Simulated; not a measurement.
Consider BaS.

```
CELL_PARAMETERS angstrom
3.10493 0.08208 3.09209
-0.11264 -3.10372 3.12266
3.18391 -3.15214 -0.16106
ATOMIC_POSITIONS crystal
Ba 0.02384 0.00239 0.96151
S 0.47616 0.49761 0.53849
```

Space group P1; changed on purpose from its base cell (all atoms moved at random, cell strained at random); not relaxed (largest force 0.7 eV/Å).

These are results of an electronic-structure code, DFT PBEsol, scalar-relativistic, plane waves, PAW, not measurements.

Question: What can the converged valence pseudo-density and electron localisation function tell about the bonding?

Answer: Ba–S (3.02 Å): ρ is about 0.21 e/Å³ halfway; the ELF peaks at about 0.85 in the valence shell of S, 0.8 Å from its nucleus, and drops to about 0.15 between the two atoms: a largely ionic contact.
Ba–S (3.38 Å): the density is about 0.11 e/Å³ at the midpoint; the ELF peaks at about 0.85 in the valence shell of S, 0.9 Å from its nucleus, and drops to about 0.10 between the two atoms; a largely ionic contact.

Question: Metal or insulator at this level of theory?

Answer: It is gapped, with a Kohn–Sham gap of 2.3 eV on the k-point mesh (the band edges may lie off the mesh, which would make the gap smaller).

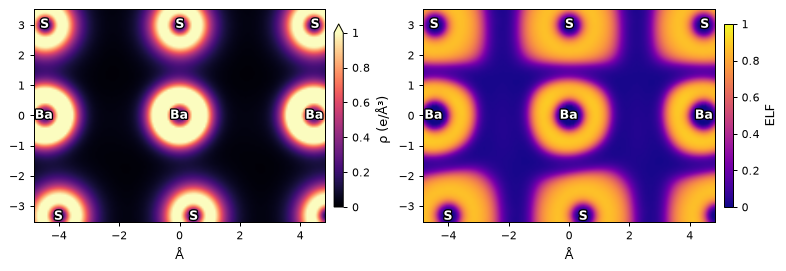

Computed valence pseudo-density and electron localisation function on the (11̄0) plane of the conventional cell, in this order. 

The density is the valence pseudo-density of a PAW calculation; it isn't the true density close to the nuclei.

Timing: the PBEsol single point behind this (2 atoms in its input) needed 64 s (wall time) on one thread (processor not recorded). Launch command: `dft run input.yaml --threads 1 --pin off --max-ram 1331MiB --backend cpu --events-out ev --progress --plain --runs-dir out`. The program was a development build.
